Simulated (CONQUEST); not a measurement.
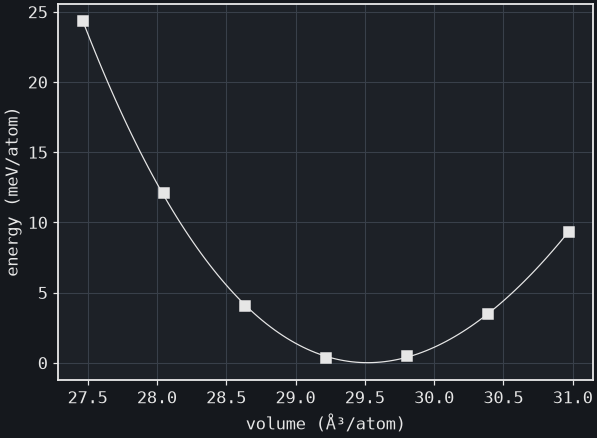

The plot gives the computed energy against volume.

Computed with CONQUEST 1.3: DFT in numerical atomic orbitals with pseudopotentials, no spin polarisation; energies at scaled volumes of the given cell, shape and fractions fixed, counted from the fit's minimum, third-order Birch-Murnaghan fit. Level: PBEsol.

> For which of these solids was it computed?
A. CuI, P-3m1 (No. 164)
B. Rh, Fm-3m (No. 225)
C. InTe, Fm-3m (No. 225)

C, InTe: energy from 0.37 meV/atom to 24.32 meV/atom, V0 29.52 Å³/atom, B0 46.6 GPa. The others give: Rh, energy from 0.22 meV/atom to 58.23 meV/atom, V0 13.72 Å³/atom, B0 292 GPa; CuI, energy from 0.31 meV/atom to 16.84 meV/atom, V0 27.35 Å³/atom, B0 46.2 GPa.

For CuI, limits of the calculation: shape and atomic fractions are frozen while scaling, which makes layered, chain and framework solids too stiff.

Timing: 3 timed runs behind this (PBEsol equation of state) took 8 to 14 min of wall time each, on one thread of Intel Xeon Platinum 8375C (Ice Lake) or Intel Xeon Platinum 8488C (Sapphire Rapids). The hosts were shared with other jobs.
